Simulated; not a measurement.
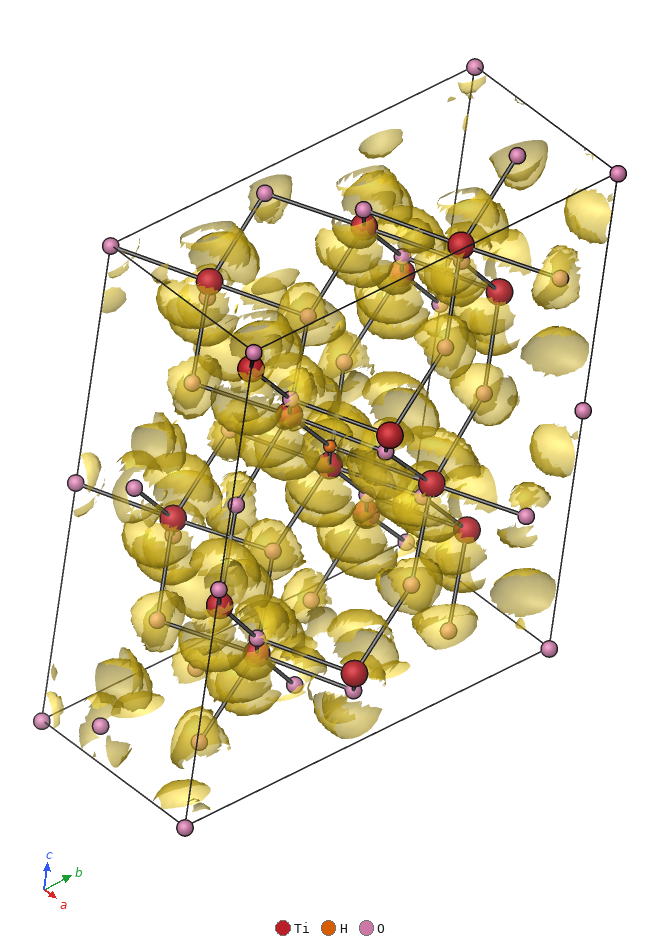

Figure 1: H on an oxygen site in TiO2 (48-site supercell, charge −1 at the neutral defect's positions). Change of density from the neutral defect, for each electron added, positive where density is gained: yellow surfaces at +0.003, none at −0.003 1/Å³, in the supercell (defect at the centre) seen slightly off an axis (the regions close to the nuclei are left out). Cores are masked to 1.0 Å (Ti), 0.4 Å (H) and 0.6 Å (O).

Host space group C2/c; k mesh 2×2×1, Gaussian smearing of 0.05 eV; spin-polarised; the charge is compensated by a uniform background, with no correction for the cell's size. The host cell comes from a database of computed structures, not from a measurement. Periodic copies of the defect are only 7.7 Å apart, so its states may overlap. The defect started at one place with small seeded moments; other sites and spin states weren't tried.

Theory: DFT PBE, scalar-relativistic, plane waves, PAW.

The plotted fields are those of the smooth pseudo-waves, so they aren't physical inside the PAW spheres.

**Does the defect hold the charge?**

The map is the change of the whole density, so it holds the host's screening as well as the carrier: under 10 % of it stands above the even share that like atoms far from the site hold, and about 10 % lies on the four atoms within 2.1 Å of the site, out of 48.
Shares are sums over atomic cells sized by the Bader volumes.
Neither charge state keeps a moment in this calculation; in the one with an odd electron count both spins share partly filled bands, which isn't shown to be the ground state.
The charged cell has no gap at its Fermi level and the moment changes by less than the charge: the charge is exchanged largely with partly filled bands or levels, so in this small cell it isn't a clean charge state of the defect, whatever the isolated defect does.
The neutral cell has no gap at its Fermi level: its highest electrons sit in a partly filled band, so moments needn't be whole; PBE's narrow gaps, its spreading of carriers and the small cell can add to this.

Cost: 4 timed runs behind this (inputs of 48 atoms) needed 5.2 s to 6 min of wall time each, on 4 threads of Arm Neoverse V2. Launch command: `dft run input.yaml --threads 4 --pin off --max-ram 10240MiB --backend cpu --events-out ev --progress --plain --runs-dir out`. The machines were shared, so the times are rough. The program was a development build.
